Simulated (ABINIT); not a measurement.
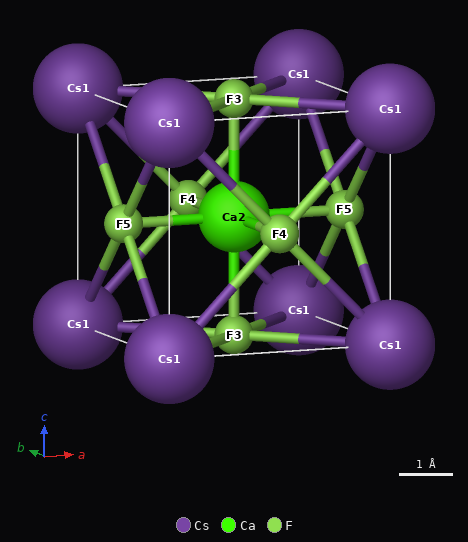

Fig. 1: The starting structure (ball-and-stick view of the cell of the calculation, seen slightly off an axis; atoms are numbered from 1 in the order of the input). An atom can appear more than once, as a periodic image.

## CsCaF₃: geometry relaxation (part 1 of 4)

CsCaF₃ (5 atoms in the cell), computed with Kohn-Sham DFT of a periodic cell, LDA, PseudoDojo NC SR LDA v0.4.1 standard, no spin polarisation (ABINIT 10.8.3).

The structure derives from a Materials Project entry.

Log
```
.Version 10.8.3 of ABINIT
 Symmetries : space group Pm -3 m (#221); Bravais cP (primitive cubic)
================================================================================
 Values of the parameters that define the memory need of the present run
     intxc =       0    ionmov =       2      iscf =       7    lmnmax =       8
     lnmax =       8     mgfft =      54  mpssoang =       4    mqgrid =    3001
     natom =       5  nloc_mem =       1    nspden =       1   nspinor =       1
    nsppol =       1      nsym =      48    n1xccc =    2501    ntypat =       3
    occopt =       3   xclevel =       1
       mpw =       10251          nfft =      157464          nkpt =          10
================================================================================
================================================================================

--------------------------------------------------------------------------------
------------- Echo of variables that govern the present computation ------------
--------------------------------------------------------------------------------
 -outvars: echo values of preprocessed input variables --------
            acell      1.8897261259E+00  1.8897261259E+00  1.8897261259E+00 Bohr
              amu      1.32905430E+02  4.00780000E+01  1.89984032E+01
          chkprim           0
      chksymtnons           0
          dilatmx      1.08000000E+00
             ecut      4.20000000E+01 Hartree
           ecutsm      5.00000000E-01 Hartree
           ionmov           2
              ixc           7
         kptrlatt        4    0    0      0    4    0      0    0    4
          kptrlen      3.41702624E+01
            natom           5
            nband          24
            ngfft          54      54      54
             nkpt          10
            nstep          80
             nsym          48
            ntime          50
           ntypat           3
           occopt           3
          optcell           2
           prtden           0
        prtebands           0
           prteig           0
            prtwf           0
            rprim      4.5205310300E+00  0.0000000000E+00  0.0000000000E+00
                       0.0000000000E+00  4.5205310300E+00  0.0000000000E+00
                       0.0000000000E+00  0.0000000000E+00  4.5205310300E+00
          spgroup         221
           tolmxf      2.00000000E-05
           tolsym      1.00000000E-06
           tolvrs      1.00000000E-12
           tsmear      1.83746611E-03 Hartree
            typat      1  2  3  3  3
           xangst      0.0000000000E+00  0.0000000000E+00  0.0000000000E+00
                       2.2602655150E+00  2.2602655150E+00  2.2602655150E+00
                       2.2602655150E+00  2.2602655150E+00  0.0000000000E+00
                       2.2602655150E+00  0.0000000000E+00  2.2602655150E+00
                       0.0000000000E+00  2.2602655150E+00  2.2602655150E+00
            xcart      0.0000000000E+00  0.0000000000E+00  0.0000000000E+00
                       4.2712827952E+00  4.2712827952E+00  4.2712827952E+00
                       4.2712827952E+00  4.2712827952E+00  0.0000000000E+00
                       4.2712827952E+00  0.0000000000E+00  4.2712827952E+00
                       0.0000000000E+00  4.2712827952E+00  4.2712827952E+00
             xred      0.0000000000E+00  0.0000000000E+00  0.0000000000E+00
                       5.0000000000E-01  5.0000000000E-01  5.0000000000E-01
                       5.0000000000E-01  5.0000000000E-01  0.0000000000E+00
                       5.0000000000E-01  0.0000000000E+00  5.0000000000E-01
                       0.0000000000E+00  5.0000000000E-01  5.0000000000E-01
            znucl       55.00000   20.00000    9.00000

================================================================================

 chkinp: Checking input parameters for consistency.

================================================================================
== DATASET  1 ==================================================================

--- !DatasetInfo
iteration_state: {dtset: 1, }
dimensions: {natom: 5, nkpt: 10, mband: 24, nsppol: 1, nspinor: 1, nspden: 1, mpw: 10251, }
cutoff_energies: {ecut:  42.0, pawecutdg:  -1.0, }
electrons: {nelect:   4.00000000E+01, charge:   0.00000000E+00, occopt:   3.00000000E+00, tsmear:   1.83746611E-03, }
meta: {optdriver: 0, ionmov: 2, optcell: 2, iscf: 7, paral_kgb: 0, }
...

 Exchange-correlation functional for the present dataset will be:
  LDA: Perdew-Wang 92 LSD fit to Ceperley-Alder data - ixc=7
  J.P.Perdew and Y.Wang, PRB 45, 13244 (1992)

 Real(R)+Recip(G) space primitive vectors, cartesian coordinates (Bohr,Bohr^-1):
 R(1)=  8.5425656  0.0000000  0.0000000  G(1)=  0.1170609  0.0000000  0.0000000
 R(2)=  0.0000000  8.5425656  0.0000000  G(2)=  0.0000000  0.1170609  0.0000000
 R(3)=  0.0000000  0.0000000  8.5425656  G(3)=  0.0000000  0.0000000  0.1170609
 Unit cell volume ucvol=  6.2339737E+02 bohr^3
 Angles (23,13,12)=  9.00000000E+01  9.00000000E+01  9.00000000E+01 degrees

 getcut: wavevector=  0.0000  0.0000  0.0000  ngfft=  54  54  54
         ecut(hartree)=     48.989   => boxcut(ratio)=   2.00628

--- Pseudopotential description ------------------------------------------------
- pspini: atom type   1  psp file is ./Cs.upf
  55.00000   9.00000  201201                  znucl, zion, pspdat
12 -1012 3 -1 2328                            pspcod,pspxc,lmax,lloc,mmax
     nproj     2     2     2     2

- pspini: atom type   2  psp file is ./Ca.upf
  20.00000  10.00000  180309                  znucl, zion, pspdat
12 -1012 2 -1 1724                            pspcod,pspxc,lmax,lloc,mmax
     nproj     2     2     2     0

- pspini: atom type   3  psp file is ./F.upf
   9.00000   7.00000  201202                  znucl, zion, pspdat
12 -1012 2 -1 824                             pspcod,pspxc,lmax,lloc,mmax
     nproj     2     2     1     0

   1.96155627E+03                                ecore*ucvol(ha*bohr**3)
--------------------------------------------------------------------------------

================================================================================

=== [ionmov= 2] Broyden-Fletcher-Goldfarb-Shanno method (forces)
================================================================================

--- Iteration: ( 1/50) Internal Cycle: (1/1)
--------------------------------------------------------------------------------

---SELF-CONSISTENT-FIELD CONVERGENCE--------------------------------------------

--- !BeginCycle
iteration_state: {dtset: 1, itime: 1, icycle: 1, }
solver: {iscf: 7, nstep: 80, nline: 4, wfoptalg: 0, }
tolerances: {tolvrs: 1.00E-12, }
...

     iter   Etot(hartree)      deltaE(h)  residm     vres2
 ETOT  1  -135.94842699655    -1.359E+02 1.849E-01 9.618E+02
 ETOT  2  -136.06184628175    -1.134E-01 7.325E-03 5.206E+02
 ETOT  3  -136.22433735260    -1.625E-01 4.867E-03 8.700E+01
 ETOT  4  -136.23584318885    -1.151E-02 2.316E-03 2.051E+00
 ETOT  5  -136.23592232612    -7.914E-05 9.596E-04 7.297E-01
 ETOT  6  -136.23605817635    -1.359E-04 2.127E-03 5.550E-03
 ETOT  7  -136.23605888004    -7.037E-07 5.155E-04 1.880E-04
 ETOT  8  -136.23605889408    -1.404E-08 3.656E-04 6.600E-05
 ETOT  9  -136.23605890763    -1.355E-08 1.864E-04 1.559E-07
 ETOT 10  -136.23605890768    -4.431E-11 1.581E-04 9.420E-09
 ETOT 11  -136.23605890767     7.560E-12 7.938E-05 7.468E-10
 ETOT 12  -136.23605890767     2.700E-12 1.008E-04 3.374E-11
 ETOT 13  -136.23605890767     1.336E-12 3.338E-05 2.456E-13

 At SCF step   13       vres2   =  2.46E-13 < tolvrs=  1.00E-12 =>converged.

 Cartesian components of stress tensor (hartree/bohr^3)
  sigma(1 1)=  1.43489201E-04  sigma(3 2)=  0.00000000E+00
  sigma(2 2)=  1.43489201E-04  sigma(3 1)=  0.00000000E+00
  sigma(3 3)=  1.43489201E-04  sigma(2 1)=  0.00000000E+00

--- !ResultsGS
iteration_state: {dtset: 1, itime: 1, icycle: 1, }
comment   : Summary of ground state results
lattice_vectors:
- [  8.5425656,   0.0000000,   0.0000000, ]
- [  0.0000000,   8.5425656,   0.0000000, ]
- [  0.0000000,   0.0000000,   8.5425656, ]
lattice_lengths: [   8.54257,    8.54257,    8.54257, ]
lattice_angles: [ 90.000,  90.000,  90.000, ] # degrees, (23, 13, 12)
lattice_volume:   6.2339737E+02
convergence: {deltae:  1.336E-12, res2:  2.456E-13, residm:  3.338E-05, diffor: null, }
etotal    :  -1.36236059E+02
entropy   :   0.00000000E+00
fermie    :   2.07720541E-01
cartesian_stress_tensor: # hartree/bohr^3
- [  1.43489201E-04,   0.00000000E+00,   0.00000000E+00, ]
- [  0.00000000E+00,   1.43489201E-04,   0.00000000E+00, ]
- [  0.00000000E+00,   0.00000000E+00,   1.43489201E-04, ]
pressure_GPa:  -4.2216E+00
xred      :
- [  0.0000E+00,   0.0000E+00,   0.0000E+00, Cs]
- [  5.0000E-01,   5.0000E-01,   5.0000E-01, Ca]
- [  5.0000E-01,   5.0000E-01,   0.0000E+00,  F]
- [  5.0000E-01,   0.0000E+00,   5.0000E-01,  F]
- [  0.0000E+00,   5.0000E-01,   5.0000E-01,  F]
cartesian_forces: # hartree/bohr
- [ -0.00000000E+00,  -0.00000000E+00,  -0.00000000E+00, ]
- [ -0.00000000E+00,  -0.00000000E+00,  -0.00000000E+00, ]
- [ -0.00000000E+00,  -0.00000000E+00,  -0.00000000E+00, ]
- [ -0.00000000E+00,  -0.00000000E+00,  -0.00000000E+00, ]
- [ -0.00000000E+00,  -0.00000000E+00,  -0.00000000E+00, ]
force_length_stats: {min:   0.00000000E+00, max:   0.00000000E+00, mean:   0.00000000E+00, }
...

 Integrated electronic density in atomic spheres:
 ------------------------------------------------
 Atom  Sphere_radius  Integrated_density
    1        2.00000          4.45446674
    2        2.00000          7.58221014
    3        2.00000          6.99953216
    4        2.00000          6.99953216
    5        2.00000          6.99953216

---OUTPUT-----------------------------------------------------------------------

 Cartesian coordinates (xcart) [bohr]
  0.00000000000000E+00  0.00000000000000E+00  0.00000000000000E+00
  4.27128279518391E+00  4.27128279518391E+00  4.27128279518391E+00
  4.27128279518391E+00  4.27128279518391E+00  0.00000000000000E+00
  4.27128279518391E+00  0.00000000000000E+00  4.27128279518391E+00
  0.00000000000000E+00  4.27128279518391E+00  4.27128279518391E+00
 Reduced coordinates (xred)
  0.00000000000000E+00  0.00000000000000E+00  0.00000000000000E+00
  5.00000000000000E-01  5.00000000000000E-01  5.00000000000000E-01
  5.00000000000000E-01  5.00000000000000E-01  0.00000000000000E+00
  5.00000000000000E-01  0.00000000000000E+00  5.00000000000000E-01
  0.00000000000000E+00  5.00000000000000E-01  5.00000000000000E-01
 Cartesian forces (fcart) [Ha/bohr]; max,rms= 0.00000E+00 0.00000E+00 (free atoms)
 -0.00000000000000E+00 -0.00000000000000E+00 -0.00000000000000E+00
 -0.00000000000000E+00 -0.00000000000000E+00 -0.00000000000000E+00
 -0.00000000000000E+00 -0.00000000000000E+00 -0.00000000000000E+00
 -0.00000000000000E+00 -0.00000000000000E+00 -0.00000000000000E+00
 -0.00000000000000E+00 -0.00000000000000E+00 -0.00000000000000E+00
 Gradient of E wrt nuclear positions in reduced coordinates (gred)
  0.00000000000000E+00  0.00000000000000E+00  0.00000000000000E+00
  0.00000000000000E+00  0.00000000000000E+00  0.00000000000000E+00
  0.00000000000000E+00  0.00000000000000E+00  0.00000000000000E+00
  0.00000000000000E+00  0.00000000000000E+00  0.00000000000000E+00
  0.00000000000000E+00  0.00000000000000E+00  0.00000000000000E+00
 Scale of Primitive Cell (acell) [bohr]
  1.88972612590778E+00  1.88972612590778E+00  1.88972612590778E+00
 Real space primitive translations (rprimd) [bohr]
  8.54256559036782E+00  0.00000000000000E+00  0.00000000000000E+00
  0.00000000000000E+00  8.54256559036782E+00  0.00000000000000E+00
  0.00000000000000E+00  0.00000000000000E+00  8.54256559036782E+00
 Unitary Cell Volume (ucvol) [Bohr^3]=  6.23397370485642E+02
 Angles (23,13,12)= [degrees]
  9.00000000000000E+01  9.00000000000000E+01  9.00000000000000E+01
 Lengths [Bohr]
  8.54256559036782E+00  8.54256559036782E+00  8.54256559036782E+00
 Stress tensor in cartesian coordinates (strten) [Ha/bohr^3]
  1.43489200816742E-04  0.00000000000000E+00  0.00000000000000E+00
  0.00000000000000E+00  1.43489200816742E-04  0.00000000000000E+00
  0.00000000000000E+00  0.00000000000000E+00  1.43489200816743E-04
 Total energy (etotal) [Ha]= -1.36236058907665E+02

--- Iteration: ( 2/50) Internal Cycle: (1/1)
--------------------------------------------------------------------------------

---SELF-CONSISTENT-FIELD CONVERGENCE--------------------------------------------

--- !BeginCycle
iteration_state: {dtset: 1, itime: 2, icycle: 1, }
solver: {iscf: 7, nstep: 80, nline: 4, wfoptalg: 0, }
tolerances: {tolvrs: 1.00E-12, }
...

     iter   Etot(hartree)      deltaE(h)  residm     vres2
 ETOT  1  -136.22795255334    -1.362E+02 3.064E-02 6.941E+01
 ETOT  2  -136.22441766878     3.535E-03 1.473E-02 4.336E+01
 ETOT  3  -136.23664887606    -1.223E-02 3.113E-03 4.899E+00
 ETOT  4  -136.23712516960    -4.763E-04 6.585E-03 1.652E-01
 ETOT  5  -136.23713070818    -5.539E-06 8.014E-05 2.008E-03
 ETOT  6  -136.23713105552    -3.473E-07 7.428E-04 1.629E-04
 ETOT  7  -136.23713108358    -2.806E-08 2.293E-05 6.974E-07
 ETOT  8  -136.23713108366    -8.026E-11 2.665E-04 7.092E-08
 ETOT  9  -136.23713108367    -1.404E-11 1.934E-05 1.036E-09
 ETOT 10  -136.23713108367     4.832E-13 1.216E-04 2.310E-11
 ETOT 11  -136.23713108367    -9.095E-13 1.681E-05 6.310E-12
 ETOT 12  -136.23713108369    -1.779E-11 8.105E-05 3.428E-13

 At SCF step   12       vres2   =  3.43E-13 < tolvrs=  1.00E-12 =>converged.

 Cartesian components of stress tensor (hartree/bohr^3)
  sigma(1 1)=  1.23721290E-04  sigma(3 2)=  0.00000000E+00
  sigma(2 2)=  1.23721290E-04  sigma(3 1)=  0.00000000E+00
  sigma(3 3)=  1.23721290E-04  sigma(2 1)=  0.00000000E+00
```

Time and hardware: the LDA cell relaxation behind this (5 atoms in its input) took 6.9 min of wall time on one thread of Arm Neoverse V2. Launch command: `abinit run.abi > log 2>&1`. The host was shared, so the time is rough.
